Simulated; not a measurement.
# Run report: NbN, single-point calculation (part 2 of 2)

NbN (Fm-3m, 2 atoms in the cell); DFT PBE+U, scalar-relativistic, plane waves, PAW, Ueff = 3 eV on Nb atom 1 d, spin-polarised; cutoff 420 eV, 7×7×7 k-mesh, Gaussian smearing of 0.05 eV, collinear spins. The structure derives from an entry of the Crystallography Open Database. It belongs to a series of runs on one base structure; here: random orbitals: random, high filling.

Geometry of the input (Å; fractional positions):
```
0.0000  2.1945  2.1945
2.1945  0.0000  2.1945
2.1945  2.1945  0.0000
Nb 0.5000  0.5000  0.5000
N  0.0000  0.0000  0.0000
```

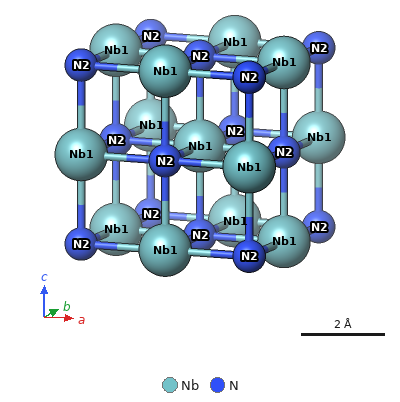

**Figure 1.** The input geometry (ball-and-stick view of the cell 4 times as large as that of the calculation, set on its symmetry axes, seen slightly off an axis; atoms are numbered from 1 in the order of the input).

### Log, continued
```
SCF iter  35: F=-4934.699851 eV  HF=-4934.699851 eV  |F-HF|=1.72e-9  |Δ(HF+E_count)|=   4.32e-8  Δρ=2.66e-6 (↑8.71e-7 ↓2.66e-6)  dr2=9.02e-10  dr2_m=3.99e-10  M=0.081 μB ∫|m|=0.104 μB  β_m=0.67  ethr=1.91e-12  ⟨swp⟩=4.8  Hψ=27500  notcnv=0
iter 36 did not close the SCF: its close was put off for a magnetic moment that had not settled (scf_convergence_deferred on its scf_iter line)
SCF iter  36: F=-4934.699851 eV  HF=-4934.699851 eV  |F-HF|=2.34e-9  |Δ(HF+E_count)|=   4.59e-8  Δρ=2.82e-6 (↑8.75e-7 ↓2.82e-6)  dr2=8.54e-10  dr2_m=4.79e-10  M=0.081 μB ∫|m|=0.104 μB  β_m=0.86  ethr=1.91e-12  ⟨swp⟩=4.8  Hψ=27854  notcnv=0
iter 37 did not close the SCF: its close was put off for a magnetic moment that had not settled (scf_convergence_deferred on its scf_iter line)
SCF iter  37: F=-4934.699851 eV  HF=-4934.699851 eV  |F-HF|=6.77e-10  |Δ(HF+E_count)|=   2.03e-8  Δρ=1.33e-6 (↑5.85e-7 ↓1.33e-6)  dr2=1.54e-10  dr2_m=1.31e-10  M=0.081 μB ∫|m|=0.104 μB  β_m=0.79  ethr=1.91e-12  ⟨swp⟩=4.8  Hψ=27101  notcnv=0
iter 38 did not close the SCF: its close was put off for a magnetic moment that had not settled (scf_convergence_deferred on its scf_iter line)
SCF iter  38: F=-4934.699851 eV  HF=-4934.699851 eV  |F-HF|=3.50e-10  |Δ(HF+E_count)|=   1.87e-8  Δρ=1.52e-6 (↑4.90e-7 ↓1.52e-6)  dr2=4.29e-10  dr2_m=9.57e-11  M=0.081 μB ∫|m|=0.104 μB  β_m=0.65  ethr=1.00e-12  ⟨swp⟩=4.6  Hψ=27108  notcnv=0
iter 39 did not close the SCF: its close was put off for a magnetic moment that had not settled (scf_convergence_deferred on its scf_iter line)
SCF iter  39: F=-4934.699851 eV  HF=-4934.699851 eV  |F-HF|=6.89e-10  |Δ(HF+E_count)|=   1.88e-8  Δρ=1.64e-6 (↑1.88e-7 ↓1.64e-6)  dr2=3.06e-10  dr2_m=1.29e-10  M=0.081 μB ∫|m|=0.104 μB  β_m=0.30  ethr=1.00e-12  ⟨swp⟩=4.6  Hψ=27782  notcnv=0
iter 40 did not close the SCF: its close was put off for a magnetic moment that had not settled (scf_convergence_deferred on its scf_iter line)
SCF iter  40: F=-4934.699851 eV  HF=-4934.699851 eV  |F-HF|=2.26e-10  |Δ(HF+E_count)|=   1.67e-8  Δρ=8.54e-7 (↑3.08e-7 ↓8.54e-7)  dr2=7.18e-11  dr2_m=4.60e-11  M=0.081 μB ∫|m|=0.104 μB  β_m=0.88  ethr=1.00e-12  ⟨swp⟩=4.6  Hψ=27415  notcnv=0
iter 41 did not close the SCF: its close was put off for a magnetic moment that had not settled (scf_convergence_deferred on its scf_iter line)
SCF iter  41: F=-4934.699851 eV  HF=-4934.699851 eV  |F-HF|=1.46e-9  |Δ(HF+E_count)|=   2.87e-9  Δρ=2.28e-6 (↑2.78e-7 ↓2.28e-6)  dr2=5.42e-10  dr2_m=2.57e-10  M=0.081 μB ∫|m|=0.104 μB  β_m=0.34  ethr=1.00e-12  ⟨swp⟩=4.6  Hψ=27758  notcnv=0  recentre
iter 42 did not close the SCF: its close was put off for a magnetic moment that had not settled (scf_convergence_deferred on its scf_iter line)
SCF iter  42: F=-4934.699851 eV  HF=-4934.699851 eV  |F-HF|=1.05e-10  |Δ(HF+E_count)|=   5.44e-9  Δρ=5.11e-7 (↑2.89e-7 ↓5.11e-7)  dr2=1.62e-11  dr2_m=2.41e-11  M=0.081 μB ∫|m|=0.104 μB  β_m=0.97  ethr=1.00e-12  ⟨swp⟩=3.9  Hψ=23436  notcnv=0
iter 43 did not close the SCF: its close was put off for a magnetic moment that had not settled (scf_convergence_deferred on its scf_iter line)
SCF iter  43: F=-4934.699851 eV  HF=-4934.699851 eV  |F-HF|=1.41e-10  |Δ(HF+E_count)|=  8.09e-10  Δρ=8.38e-7 (↑2.15e-7 ↓8.38e-7)  dr2=1.06e-10  dr2_m=3.38e-11  M=0.081 μB ∫|m|=0.104 μB  β_m=0.99  ethr=1.00e-12  ⟨swp⟩=3.5  Hψ=22510  notcnv=0  recentre
iter 44 did not close the SCF: its close was put off for a magnetic moment that had not settled (scf_convergence_deferred on its scf_iter line)
SCF iter  44: F=-4934.699851 eV  HF=-4934.699851 eV  |F-HF|=2.75e-10  |Δ(HF+E_count)|=   1.62e-9  Δρ=1.08e-6 (↑2.32e-7 ↓1.08e-6)  dr2=1.63e-10  dr2_m=5.01e-11  M=0.081 μB ∫|m|=0.104 μB  β_m=0.77  ethr=1.00e-12  ⟨swp⟩=4.6  Hψ=27432  notcnv=0
iter 45 did not close the SCF: its close was put off for a magnetic moment that had not settled (scf_convergence_deferred on its scf_iter line)
SCF iter  45: F=-4934.699851 eV  HF=-4934.699851 eV  |F-HF|=3.94e-10  |Δ(HF+E_count)|=  5.69e-10  Δρ=1.37e-6 (↑3.91e-7 ↓1.37e-6)  dr2=2.88e-10  dr2_m=9.36e-11  M=0.081 μB ∫|m|=0.104 μB  β_m=0.88  ethr=1.00e-12  ⟨swp⟩=4.6  Hψ=27464  notcnv=0
iter 46 did not close the SCF: its close was put off for a magnetic moment that had not settled (scf_convergence_deferred on its scf_iter line)
SCF iter  46: F=-4934.699851 eV  HF=-4934.699851 eV  |F-HF|=1.69e-10  |Δ(HF+E_count)|=  7.49e-10  Δρ=9.00e-7 (↑2.55e-7 ↓9.00e-7)  dr2=1.10e-10  dr2_m=4.03e-11  M=0.081 μB ∫|m|=0.104 μB  β_m=0.94  ethr=1.00e-12  ⟨swp⟩=3.6  Hψ=21979  notcnv=0
SCF iter  47: F=-4934.699851 eV  HF=-4934.699851 eV  |F-HF|=3.64e-11  |Δ(HF+E_count)|=   2.51e-9  Δρ=4.83e-7 (↑2.77e-7 ↓4.83e-7)  dr2=5.60e-11  dr2_m=1.08e-11  M=0.081 μB ∫|m|=0.104 μB  ethr=1.00e-12  ⟨swp⟩=4.0  Hψ=24766  notcnv=0
WARN: hamiltonian.hubbard: on 1 of 2 specified blocks the occupation matrix of this SCF's result fails the test of the specified filling. At site 0 ↑ (sites count from 0 in the list of atoms of the cell that this SCF solves) the least filled combination of the orbitals specified full has occupation 0.308, and the fullest combination of the orbitals specified empty has occupation 0.465; the filling counts as kept where the first is at least 0.75 and exceeds the second by more than 0.25. The state of this SCF's result may not hold the specified filling, though these bounds can also misjudge a state that does. This warning does not say which state is lower in energy, or whether the specified filling is a self-consistent state at all; see hamiltonian.hubbard.sites[].starting_ns, Limitations, and scf.initial_density.shell_occupations in the input reference
SCF 1 converged in 47 iterations: F = -4934.699851 eV  dr2 = 5.60e-11
  greatest PAW one-centre occupation: 0.998 electrons in one spin orbital (limit 2), on the Nb atom at site 0 (counted from 0), in its partial waves of l = 0
```

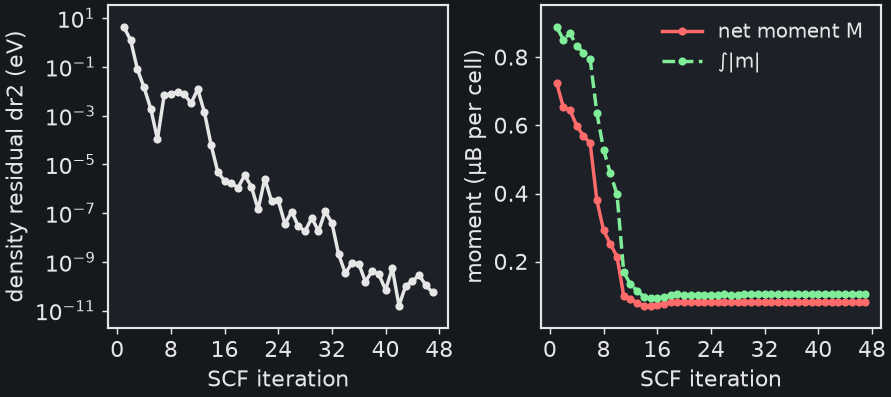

**Figure 2.** Convergence of the self-consistent field: density residual dr2 and magnetic moment against the SCF iteration. The residual falls unevenly and jumps up by a factor of two or more 11 times on the way down. The net moment goes from 0.7 to 0.1 μB per cell.

```
SCF converged after 47 iterations
Magnetization: 0.0813 μB (9.0407 up, 8.9593 down)
Absolute magnetization: 0.1044 μB (∫|ρ↑−ρ↓|, with the PAW one-centre terms)
Spin contamination: 0.0015 ħ² per cell (⟨S²⟩ above its minimum at these occupations)
Per-site moments (μB) at R_I (Å): [(0.052224448553446164, 0.9052315511250002), (-0.00894694364632707, 0.9052315511250002)]
Free energy (F): -4934.699851 eV
Harris-Foulkes:  -4934.699851 eV  (|F-HF|=3.64e-11)
Internal energy: -4934.699111 eV  (E = F + TS)
E sigma→0 (E₀):  -4934.699481 eV
Entropy (-TS):   -0.000740 eV (-0.370 meV/atom)
Fermi energy:    20.731451 eV
--- Per-component energies (eV) ---
  E_band       = -8.014911
  E_kinetic    = 529.427849
  E_local      = -719.762594  (includes V_loc(G=0)·N_el)
  E_nonlocal   = 163.572213
  E_hartree    = 217.701768
  E_xc         = -237.581716
  E_vxc        = -292.069575  (∫ρ·V_xc dr)
  E_hubbard    = 3.494100  (on-site DFT+U / exact-exchange correction)
  E_vhub       = 1.135694  (the Hubbard potential's part of the band-sum identity)
  E_paw        = -3200.063003  (= ΣΔE_a)
  E_vpaw       = -125.722210  (= ΣTr[D̂ρ^β])
  E_aug_tail   = 0.000099  (compensation charges beyond the density's cutoff)
  E_ewald      = -1691.487828
  E_smearing   = -0.000740  (= −TS)
  E_closure    = -0.000000  (closes the sum)
  Σ components = -4934.699851   (vs F -4934.699851, Δ=0.00e0)
--- Specified on-site occupations, and those of the state reported ---
  electrons in the specified blocks: 2.1000 specified, 3.9017 found
  site 0 (l=d) ↑: largest change of an orbital's occupation 0.6622; electrons 2.0000 specified, 1.9973 found; spectral distance 0.9285
  site 0 (l=d) ↓: largest change of an orbital's occupation 0.4414; electrons 0.1000 specified, 1.9044 found; spectral distance 0.8196
--- Forces (eV/Å), atoms counted from 1 ---
  atom   1  Nb     0.00000000     0.00000000     0.00000000
  atom   2  N      0.00000000     0.00000000     0.00000000
  max |Σ_I F_I| component: 0.00e0 eV/Å
--- Stress (GPa, compression-positive) ---
        9.083846      -0.440561       0.550896
       -0.440562       9.005935      -0.433010
        0.550896      -0.433010       9.078626
  P = ⅓ Tr σ = 9.0561 GPa (90.561 kbar)
--- Band table (eV; the first three rows and the last of 344) ---
  k-point 0 ↑: bands = ["-35.8618", "-11.5329", "-11.5270", "-11.4905", "3.1347", "17.4569", "17.4574", "17.4601", "18.6415", "18.6472", "18.7253", "21.0261", "21.0262", "23.9558"]
  k-point 1 ↑: bands = ["-35.8360", "-11.7410", "-11.5459", "-11.5117", "3.5665", "15.7037", "16.2265", "16.2313", "19.2646", "19.3325", "19.4453", "22.6058", "22.6061", "25.0375"]
  k-point 2 ↑: bands = ["-35.7766", "-12.1935", "-11.5852", "-11.5513", "4.5947", "13.3860", "14.7619", "14.7658", "20.5042", "20.5688", "20.6427", "25.3055", "25.3068", "26.5494"]
  k-point 171 ↓: bands = ["-35.6572", "-12.4275", "-11.6903", "-11.5788", "5.4303", "12.1723", "14.0985", "14.1955", "21.5709", "22.1313", "22.4878", "26.0464", "27.6468", "27.7737"]
Occupation matrices written to [file]
--- Löwdin populations: 2 sites ---
  site symbol       q [e]    m [muB]
     0     Nb     12.2656     0.0934
     1      N      5.6665    -0.0128
  spilling = 0.003774 (of n_electrons = 18.000000)
--- Occupation matrices: 1 shell (run DFT+U table (all-electron-ortho-atomic); ε = 9.02e-4) ---
  Nb0 d_4D: site group Oh (m-3m)
  Nb0 d_4D up     Tr n = 1.9973  λ = 0.307 0.307 0.453 0.465 0.466  [2× z2 0.50 (Eg 1.00) Eg(1.00) | yz 0.36 (T2g 1.00) T2g(1.00) | xz 0.72 (T2g 1.00) T2g(1.00) | yz 0.51 (T2g 1.00) T2g(1.00)]
  Nb0 d_4D dn     Tr n = 1.9044  λ = 0.305 0.305 0.415 0.418 0.461  [2× x2-y2 0.50 (Eg 1.00) Eg(1.00) | yz 0.51 (T2g 1.00) T2g(1.00) | xz 0.73 (T2g 1.00) T2g(1.00) | yz 0.37 (T2g 1.00) T2g(1.00)]
  specified occupation → Nb0 d_4D up: matrix, ‖Δ‖_F = 1.1411, Tr Δ = +0.0027, displaced = 1.2467, d_λ = 0.9285; orbital distance = 1.7149
  specified occupation → Nb0 d_4D dn: matrix, ‖Δ‖_F = 0.8196, Tr Δ = -1.8044, displaced = 0.9022, d_λ = 0.8196; orbital distance = 0.0000
  Tr n, λ and their labels are of the run-group-symmetrised matrices; stabiliser: 2 of 96 elements of G0×{1,Θ} (closed), max defect 5.9e-16 at τ = 1.9e-4
```

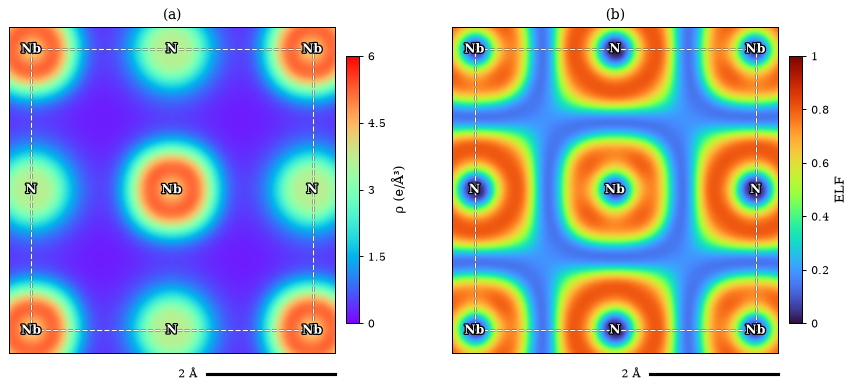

**Figure 3.** (a) valence electron density; (b) electron localisation function on the (001) plane of the conventional cell. The section cuts through Nb and N sites. Nb–N (2.19 Å): the density is about 0.54 e/Å³ at the midpoint; the ELF is about 0.15 at the midpoint; a polar contact without a shared pair, in a metal. Away from the nuclei the density in this plane falls to 0.22 e/Å³ at its lowest. The strong features right at Nb lie inside the PAW spheres (semicore, d or f shells) and say nothing about bonding. In a PAW calculation such maps are meaningful between the atoms, not at the nuclei.

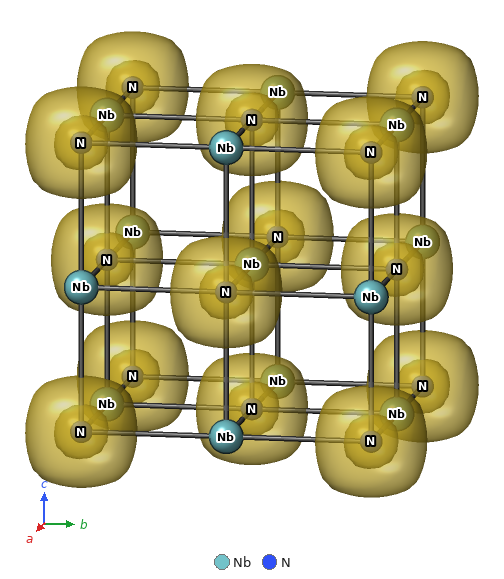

**Figure 4.** Isosurface of the ELF at 0.65 (yellow), seen slightly off an axis. Only the valence region is drawn (cores and ρ < 0.01 e/Å³ removed). Sticks mark near contacts. The outline is the cell set on symmetry axes. Profiles from the grid: Nb–N (2.19 Å): the ELF is about 0.15 at the midpoint (no shared pair; the contact is polar).

### Summary

```json
{"quantity": "outcome", "value": "converged"}
{"quantity": "space group (tolerance 0.01 Å)", "value": "Fm-3m (225)"}
{"quantity": "electrons treated", "value": "18"}
{"quantity": "free energy", "value": "−4934.6999 eV"}
{"quantity": "Fermi energy", "value": "20.731 eV"}
{"quantity": "gap on the k-point mesh", "value": "none (metallic)"}
{"quantity": "net moment of the cell", "value": "0.08 μB"}
{"quantity": "integrated absolute moment", "value": "0.10 μB"}
{"quantity": "pressure", "value": "9.06 GPa"}
{"quantity": "largest force (length of the vector)", "value": "under 0.001 eV/Å"}
{"quantity": "hardware", "value": "2 threads of Arm Neoverse N1, 98 GiB of memory available, shared host"}
{"quantity": "wall time", "value": "47 s (CPU time 92 s)"}
{"quantity": "peak memory", "value": "0.4 GiB"}
```

### Remarks

Warnings of the run: the typed occupations were not kept; the occupation matrices lower the symmetry. The cell is under a pressure of 9.1 GPa at this level, so it is not at its volume of zero pressure.
